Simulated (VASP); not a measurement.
# Optical-spectrum calculation, with input and output: ZnO (part 1 of 3)

The run: optical-spectrum calculation of ZnO (P1, 2 atoms in the cell). Method and program: Kohn-Sham DFT of a periodic cell, PBEsol, VASP PAW PBE potentials, recommended, no spin polarisation (VASP 6.6.1).

The structure derives from a Materials Project entry. It belongs to a series of runs on one base structure; here: all atoms moved at random, sigma 0.1 A a component, cell strained at random, sigma 0.03.

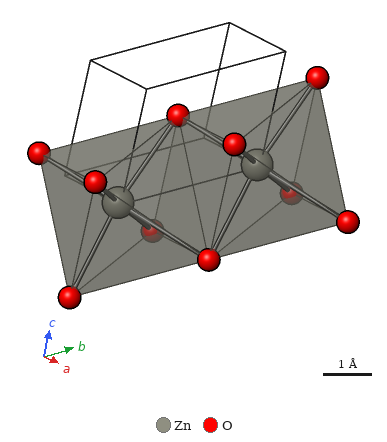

**Figure 1.** The input geometry (polyhedral view of the reduced cell, seen slightly off an axis; polyhedra are completed across the faces of the cell).

INCAR
```
SYSTEM = ZnO
ALGO = Normal
CSHIFT = 0.1
EDIFF = 1E-7
ENCUT = 520
GGA = PS
ISIF = 2
ISMEAR = 0
LASPH = .True.
LCHARG = .False.
LOPTICS = .True.
LREAL = .False.
LWAVE = .False.
NBANDS = 41
NEDOS = 2000
NELM = 80
PREC = Accurate
SIGMA = 0.02
```

KPOINTS
```
k-points
0
Gamma
  10 10 10
  0 0 0
```

POSCAR
```
ZnO
1.0
   -0.0779554800      2.1600576500      2.1802640100
    2.1597757900     -0.1103616900      2.2126702200
    2.1237086700      2.1563967300     -0.0742945600
Zn O
1 1
Direct
    0.9845877400      0.0168589400      0.9781076000
    0.5154122600      0.4831410600      0.5218924000
```

Run on 1 thread of AMD EPYC (Zen 3), 360 GiB of memory available, shared host.

Launched with:
```bash
cat potpaw_PBE.64/Zn/POTCAR potpaw_PBE.64/O/POTCAR > POTCAR
mpirun -np 1 vasp_std > vasp.out
```

OSZICAR
```
N       E                     dE             d eps       ncg     rms          rms(c)
DAV:   1     0.130984260031E+03    0.13098E+03   -0.65690E+03 50890   0.656E+02
DAV:   2     0.838660018690E-01   -0.13090E+03   -0.11106E+03 42818   0.181E+02
DAV:   3    -0.105929667944E+02   -0.10677E+02   -0.10490E+02 49944   0.450E+01
DAV:   4    -0.106786848669E+02   -0.85718E-01   -0.85677E-01 47061   0.402E+00
DAV:   5    -0.106787272772E+02   -0.42410E-04   -0.42410E-04 48403   0.883E-02    0.808E+00
DAV:   6    -0.943961584446E+01    0.12391E+01   -0.84781E-01 56044   0.206E+01    0.580E+00
DAV:   7    -0.936802592653E+01    0.71590E-01   -0.10079E-01 46776   0.408E+00    0.301E+00
DAV:   8    -0.934502754112E+01    0.22998E-01   -0.31250E-02 49339   0.114E+00    0.173E-01
DAV:   9    -0.934524230291E+01   -0.21476E-03   -0.16475E-03 47709   0.177E-01    0.712E-02
DAV:  10    -0.934527998502E+01   -0.37682E-04   -0.60680E-05 48332   0.432E-02    0.174E-02
DAV:  11    -0.934527694913E+01    0.30359E-05   -0.71612E-06 47186   0.240E-02    0.527E-03
DAV:  12    -0.934527713555E+01   -0.18642E-06   -0.27225E-07 48506   0.467E-03    0.310E-03
DAV:  13    -0.934527700920E+01    0.12634E-06   -0.41900E-08 27827   0.273E-03    0.423E-04
DAV:  14    -0.934527700651E+01    0.26921E-08   -0.47468E-09 23651   0.619E-04
   1 F= -.93452770E+01 E0= -.93452770E+01  d E =-.146569E-14
 imaginary and real dielectric function
```

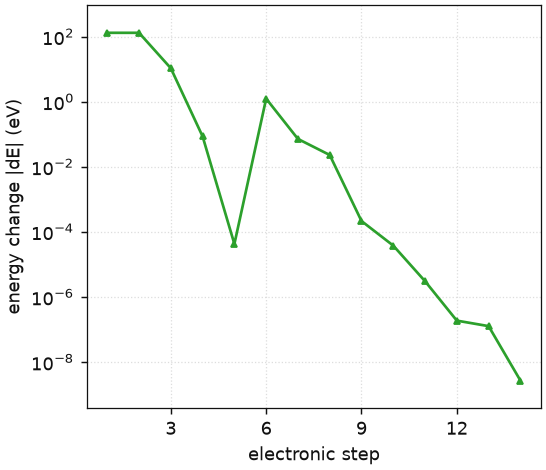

**Figure 2.** Convergence of the self-consistent field: energy change |dE| against the electronic step. It takes 14 electronic steps. The density is held fixed in the first few steps, and dE rises again when its update begins.

Parts of OUTCAR
```
SYSTEM = ZnO
   EDIFF = 1E-7
   ENCUT = 520
   GGA = PS
   ISIF = 2
   ISMEAR = 0
   LASPH = .True.
   LREAL = .False.
   NELM = 80
   PREC = Accurate

 ion  position               nearest neighbor table
   1  0.985  0.017  0.978-   2 2.05   2 2.17   2 2.20   2 2.23   2 2.26   2 2.38
   2  0.515  0.483  0.522-   1 2.05   1 2.17   1 2.20   1 2.23   1 2.26   1 2.38

  LATTYP: Found a triclinic cell.
 ALAT       =     5.4356227816
 B/A-ratio  =     0.5797402664
 C/A-ratio  =     0.8149148248
 COS(alpha) =     0.0019115387
 COS(beta)  =     0.3889575424
 COS(gamma) =     0.8771932171

  Lattice vectors:

 A1 = (   2.2796196300,  -2.1637185700,  -4.4348225800)
 A2 = (   2.2016641500,  -0.0036609200,  -2.2545585700)
 A3 = (   0.1140226000,  -4.4268160700,   0.1067007700)

Analysis of symmetry for initial positions (statically):
=====================================================================
 Subroutine PRICEL returns:
 Original cell was already a primitive cell.

 Routine SETGRP: Setting up the symmetry group for a
 triclinic supercell.

 Subroutine GETGRP returns: Found  1 space group operations
 (whereof  1 operations were pure point group operations)
 out of a pool of  2 trial point group operations.

The static configuration has the point symmetry C_1 .

Analysis of symmetry for dynamics (positions and initial velocities):
=====================================================================
 Subroutine PRICEL returns:
 Original cell was already a primitive cell.

 Routine SETGRP: Setting up the symmetry group for a
 triclinic supercell.

 Subroutine GETGRP returns: Found  1 space group operations
 (whereof  1 operations were pure point group operations)
 out of a pool of  2 trial point group operations.

The dynamic configuration has the point symmetry C_1 .

 Subroutine INISYM returns: Found  1 space group operations
 (whereof  1 operations are pure point group operations),
 and found     1 'primitive' translations

----------------------------------------------------------------------------------------

                                     Primitive cell

  volume of cell :      21.5334

  direct lattice vectors                    reciprocal lattice vectors
    -0.077955480  2.160057650  2.180264010    -0.221200420  0.225673982  0.227168545
     2.159775790 -0.110361690  2.212670220     0.225788604 -0.214757328  0.220840075
     2.123708670  2.156396730 -0.074294560     0.233131531  0.226688438 -0.216251891

  length of vectors
     3.070094015  3.093981362  3.027491545     0.389183659  0.381931332  0.390516119

  position of ions in fractional coordinates (direct lattice)
     0.984587740  0.016858940  0.978107600
     0.515412260  0.483141060  0.521892400

  ion indices of the primitive-cell ions
   primitive index   ion index
                 1           1
                 2           2

----------------------------------------------------------------------------------------

 KPOINTS: k-points

Automatic generation of k-mesh.
 Grid dimensions read from file:
 generate k-points for:   10   10   10

 Generating k-lattice:

  Cartesian coordinates                     Fractional coordinates (reciprocal lattice)
    -0.022120042  0.022567398  0.022716855     0.100000000  0.000000000  0.000000000
     0.022578860 -0.021475733  0.022084008     0.000000000  0.100000000 -0.000000000
     0.023313153  0.022668844 -0.021625189     0.000000000 -0.000000000  0.100000000

  Length of vectors
     0.038918366  0.038193133  0.039051612

  Shift w.r.t. Gamma in fractional coordinates (k-lattice)
     0.000000000  0.000000000  0.000000000

 Subroutine IBZKPT returns following result:
 ===========================================

 Found    504 irreducible k-points:

 Following reciprocal coordinates:
            Coordinates               Weight
  0.000000  0.000000  0.000000      1.000000
  0.100000 -0.000000 -0.000000      2.000000
  0.200000 -0.000000 -0.000000      2.000000
  0.300000 -0.000000  0.000000      2.000000
  0.400000 -0.000000  0.000000      2.000000
  0.500000 -0.000000  0.000000      1.000000
  0.000000  0.100000 -0.000000      2.000000
  0.100000  0.100000 -0.000000      2.000000
  0.200000  0.100000 -0.000000      2.000000
  0.300000  0.100000 -0.000000      2.000000
  0.400000  0.100000 -0.000000      2.000000
  0.500000  0.100000 -0.000000      2.000000
 -0.400000  0.100000 -0.000000      2.000000
 -0.300000  0.100000  0.000000      2.000000
 -0.200000  0.100000 -0.000000      2.000000
 -0.100000  0.100000  0.000000      2.000000
  0.000000  0.200000 -0.000000      2.000000
  0.100000  0.200000 -0.000000      2.000000
  0.200000  0.200000 -0.000000      2.000000
  0.300000  0.200000  0.000000      2.000000
  0.400000  0.200000  0.000000      2.000000
  0.500000  0.200000 -0.000000      2.000000
 -0.400000  0.200000  0.000000      2.000000
 -0.300000  0.200000 -0.000000      2.000000
 [... further k-points ...]
   k-points           NKPTS =    504   k-points in BZ     NKDIM =    504   number of bands    NBANDS=     41
   number of dos      NEDOS =   2000   number of ions     NIONS =      2
   total plane-waves  NPLWV =  13824
   dimension x,y,z NGX =    24 NGY =   24 NGZ =   24
   dimension x,y,z NGXF=    48 NGYF=   48 NGZF=   48
   ions per type =               1   1
   NGX,Y,Z   is equivalent  to a cutoff of  13.00, 12.90, 13.18 a.u.
   NGXF,Y,Z  is equivalent  to a cutoff of  25.99, 25.79, 26.36 a.u.
 SYSTEM =  ZnO
   PREC   = accura    normal or accurate (medium, high low for compatibility)
   ISTART =      0    job   : 0-new  1-cont  2-samecut
   ICHARG =      2    charge: 1-file 2-atom 10-const
   ISPIN  =      1    spin polarized calculation?
   LNONCOLLINEAR =      F non collinear calculations
   LSORBIT =      F    spin-orbit coupling
   LASPH  =      T    aspherical Exc in radial PAW
   ENCUT  =  520.0 eV  38.22 Ry    6.18 a.u.   5.71  5.75  5.63*2*pi/ulx,y,z
   NELM   =     80;   NELMIN=  2; NELMDL= -5     # of ELM steps
   EDIFF  = 0.1E-06   stopping-criterion for ELM
   LREAL  =      F    real-space projection
   EDIFFG = 0.1E-05   stopping-criterion for IOM
   NSW    =      0    number of steps for IOM
   IBRION =     -1    ionic relax: 0-MD 1-quasi-New 2-CG
   NFREE  =      0    steps in history (QN), initial steepest desc. (CG)
   ISIF   =      2    stress and relaxation
   ISYM   =      2    0-nonsym 1-usesym 2-fastsym
   POTIM  = 0.5000    time-step for ionic-motion
   TEBEG  =    0.0;   TEEND  =   0.0 temperature during run
   PSTRESS=    0.0 pullay stress
   NELECT =      18.0000    total number of electrons
   NUPDOWN=      -1.0000    fix difference up-down
   EMIN   =  10.00;   EMAX   =-10.00  energy-range for DOS
   EFERMI =   0.00;   METHOD = LEGACY
   ISMEAR =     0;   SIGMA  =   0.02  broadening in eV -4-tet -1-fermi 0-gaus
   EFERMI_NEDOS =   21; number of points for ismear=-14 and -15
   IALGO  =     38    algorithm
   IMIX   =      4    mixing-type and parameters
     AMIX     =   0.40;   BMIX     =  1.00
     AMIX_MAG =   1.60;   BMIX_MAG =  1.00
  volume/ion in A,a.u.               =      10.77        72.66
  Fermi-wavevector in a.u.,A,eV,Ry     =   1.542156  2.914251 32.357970  2.378244
  Thomas-Fermi vector in A             =   2.648000
   LORBIT       =      0    0 simple, 1 ext, 2 COOP (PROOUT), +10 PAW based schemes
   GGA     = PS    functional components
   LHFCALC =     F    Hartree Fock is set to
   AEXX    =    0.0000 exact exchange contribution
   IVDW    =     0    specifies the selected vdW correction
   LEPSILON=     F    determine dielectric tensor
   LRPA    =     F    only Hartree local field effects (RPA)
 non-spin polarized calculation
 Gauss-broadening in eV      SIGMA  =   0.02
  energy-cutoff  :      520.00
  volume of cell :       21.53
 maximum number of plane-waves:       590
   NGX = 11   NGY = 11   NGZ = 11

 number of electron      17.9999997 magnetization

 Free energy of the ion-electron system (eV)
  ---------------------------------------------------
  ext. energy  EPLUGINS =         0.00000000
  ---------------------------------------------------
  free energy    TOTEN  =        -9.34527701 eV

  energy without entropy =       -9.34527701  energy(sigma->0) =       -9.34527701

 E-fermi :   1.7996     XC(G=0): -12.0095     alpha+bet : -8.7349

 val. band max:        1.7041629211   @ k =   0.0000   0.5000   0.0000
 cond. band min:       2.0322738027   @ k =   0.0000   0.0000   0.0000
 fundamental gap:      0.3281108816
 Fermi energy:         1.7995868948

 k-point     1 :       0.0000    0.0000    0.0000
  band No.  band energies     occupation
      1     -16.1025      2.00000
      2      -3.1734      2.00000
      3      -3.1377      2.00000
      4      -3.0530      2.00000
      5      -3.0278      2.00000
      6      -2.8820      2.00000
      7       0.4692      2.00000
      8       0.6418      2.00000
      9       0.9726      2.00000
     10       2.0323      0.00000
     11      17.8395      0.00000
     12      18.1785      0.00000
     13      18.9247      0.00000
     14      19.4861      0.00000
     15      19.9489      0.00000
     16      20.1741      0.00000
     17      21.1241      0.00000
     18      24.8811      0.00000
     19      25.6080      0.00000
     20      30.9670      0.00000
     21      34.4670      0.00000

 k-point     2 :       0.1000   -0.0000   -0.0000
  band No.  band energies     occupation
      1     -16.0108      2.00000
      2      -3.2860      2.00000
      3      -3.1418      2.00000
      4      -3.0677      2.00000
      5      -3.0252      2.00000
      6      -2.9330      2.00000
      7      -0.3102      2.00000
      8       0.6783      2.00000
      9       0.9952      2.00000
     10       3.0378      0.00000
     11      15.8045      0.00000
     12      17.4486      0.00000
     13      18.5028      0.00000
     14      19.6194      0.00000
     15      19.8276      0.00000
     16      21.0186      0.00000
     17      22.7072      0.00000
     18      25.8612      0.00000
     19      26.7088      0.00000
     20      31.3031      0.00000
     21      34.5534      0.00000

 k-point     3 :       0.2000   -0.0000   -0.0000
  band No.  band energies     occupation
      1     -15.7593      2.00000
      2      -3.6188      2.00000
      3      -3.3119      2.00000
      4      -3.1869      2.00000
      5      -2.9569      2.00000
      6      -2.9259      2.00000
      7      -1.3526      2.00000
      8       0.9414      2.00000
      9       1.1982      2.00000
     10       4.4496      0.00000
     11      13.3365      0.00000
     12      16.1355      0.00000
     13      17.1839      0.00000
     14      19.4585      0.00000
     15      20.4522      0.00000
     16      21.9109      0.00000
     17      25.8894      0.00000
     18      27.7701      0.00000
     19      28.9553      0.00000
     20      31.2808      0.00000
     21      34.8694      0.00000

 k-point     4 :       0.3000   -0.0000    0.0000
  band No.  band energies     occupation
      1     -15.4212      2.00000
      2      -4.2038      2.00000
      3      -3.5873      2.00000
      4      -3.4113      2.00000
      5      -2.8637      2.00000
      6      -2.8366      2.00000
      7      -1.8444      2.00000
      8       1.2380      2.00000
      9       1.4354      2.00000
     10       5.6923      0.00000
     11      11.3959      0.00000
     12      14.8611      0.00000
     13      15.9066      0.00000
     14      19.5442      0.00000
     15      21.6139      0.00000
     16      23.2284      0.00000
     17      27.5235      0.00000
     18      29.0143      0.00000
     19      30.8668      0.00000
     20      32.0119      0.00000
     21      35.6446      0.00000

 k-point     5 :       0.4000   -0.0000    0.0000
  band No.  band energies     occupation
      1     -15.1200      2.00000
      2      -4.8202      2.00000
      3      -3.7938      2.00000
      4      -3.5884      2.00000
      5      -2.7851      2.00000
      6      -2.7606      2.00000
      7      -1.9341      2.00000
      8       1.4587      2.00000
      9       1.6166      2.00000
     10       6.5585      0.00000
     11      10.1436      0.00000
     12      13.9980      0.00000
     13      15.0513      0.00000
     14      19.7940      0.00000
     15      23.0707      0.00000
     16      24.7443      0.00000
     17      26.6307      0.00000
     18      28.6400      0.00000
     19      30.9990      0.00000
     20      35.4454      0.00000
     21      36.4965      0.00000

 [... the levels of 18 k-points are left out ...]

 k-point    24 :      -0.3000    0.2000   -0.0000
  band No.  band energies     occupation
      1     -15.0855      2.00000
      2      -4.5075      2.00000
      3      -3.6343      2.00000
      4      -3.5277      2.00000
      5      -2.8266      2.00000
      6      -2.7317      2.00000
      7      -1.7369      2.00000
      8      -0.2121      2.00000
      9       1.6118      2.00000
     10       7.6697      0.00000
     11      10.5064      0.00000
     12      11.9949      0.00000
     13      15.4537      0.00000
     14      22.0002      0.00000
     15      23.1407      0.00000
     16      23.7404      0.00000
     17      28.0282      0.00000
     18      29.1759      0.00000
     19      31.5394      0.00000
     20      33.8324      0.00000
     21      35.9456      0.00000

 [... further k-points ...]

 [bands above 21 left out]

------------------------ aborting loop because EDIFF is reached ----------------------------------------

  FORCE on cell =-STRESS in cart. coord.  units (eV):
  Direction    XX          YY          ZZ          XY          YZ          ZX
  --------------------------------------------------------------------------------------
  -------------------------------------------------------------------------------------
  Total       -1.9576459     -1.2834022     -2.0212590      0.5427790      0.4692427      0.1655920
  in kB     -145.6573041    -95.4906624   -150.3903916     40.3850957     34.9136835     12.3207571
  external PRESSURE =    -130.5127860 kB  Pullay stress =       0.0000000 kB

 VOLUME and BASIS-vectors are now :
 -----------------------------------------------------------------------------
  energy-cutoff  :      520.00
  volume of cell :       21.53
      direct lattice vectors                 reciprocal lattice vectors
    -0.077955480  2.160057650  2.180264010    -0.221200420  0.225673982  0.227168545
     2.159775790 -0.110361690  2.212670220     0.225788604 -0.214757328  0.220840075
     2.123708670  2.156396730 -0.074294560     0.233131531  0.226688438 -0.216251891

 POSITION                                       TOTAL-FORCE (eV/Angst)
 -----------------------------------------------------------------------------------
      2.03687      4.23409      2.11130         0.010670      0.212614      0.000678
      2.11164      2.18541      2.15399        -0.010670     -0.212614     -0.000678
```

The VASP run behind this (2 atoms in its input) took 12 min (wall time) on one MPI rank of AMD EPYC 7R43 (Zen 3). The machine was shared with other jobs, which can slow a run.
